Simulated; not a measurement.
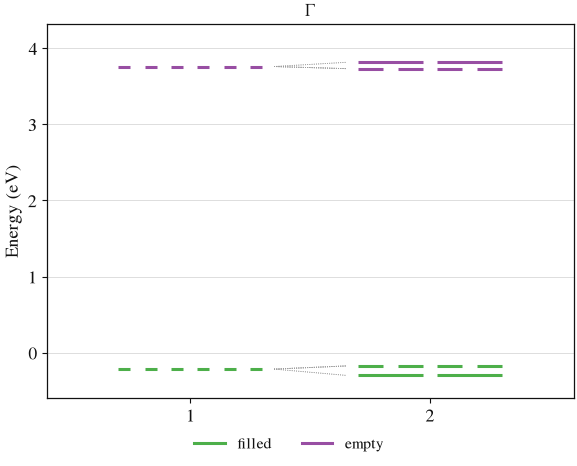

Levels at Γ, each bar one state with spin counted. Zero is the valence top without spin-orbit coupling, and the two sets are aligned on the mean of the six top valence states at Γ.

System: cubic perovskite-type BaZrO₃, space group Pm-3m (No. 221), 5 atoms in the cell; cubic a = 4.191 Å. Run without spin-orbit coupling: r2SCAN, built-in PAW, 6×6×6 k mesh, 500 eV cutoff, Fermi-Dirac smearing of 0.05 eV. Run with it: r2SCAN, built-in PAW, 5×5×5 k mesh, 500 eV cutoff, Fermi-Dirac smearing of 0.05 eV. Neither carries moments.

Question: Which column includes spin-orbit coupling?

Answer: Column 2: it splits levels that are degenerate in column 1.

Question: How does spin-orbit coupling split the valence top at Γ?

Answer: The threefold valence top at Γ (six states with spin) splits into a fourfold level on top and a twofold one 0.12 eV below it, the split-off level.

Question: What happens to the direct gaps?

Answer: The vertical gap goes from 3.97 to 3.91 eV at Γ. The lowest empty level at Γ is threefold itself and splits by 0.08 eV.

The PAW data sets were made with another functional. LDA, GGA and most meta-GGA functionals understate gaps.

Wall-clock times with 5 atoms in the input: r2SCAN band structure, 2.9 s on 2 threads of AMD EPYC 9R45 (Zen 5); r2SCAN band structure with spin-orbit coupling, 56 s on 2 threads of Intel Xeon Platinum 8259CL (Skylake/Cascade Lake). This isn't a like-for-like benchmark. The hosts were shared, so the times are rough. The program was a development build.
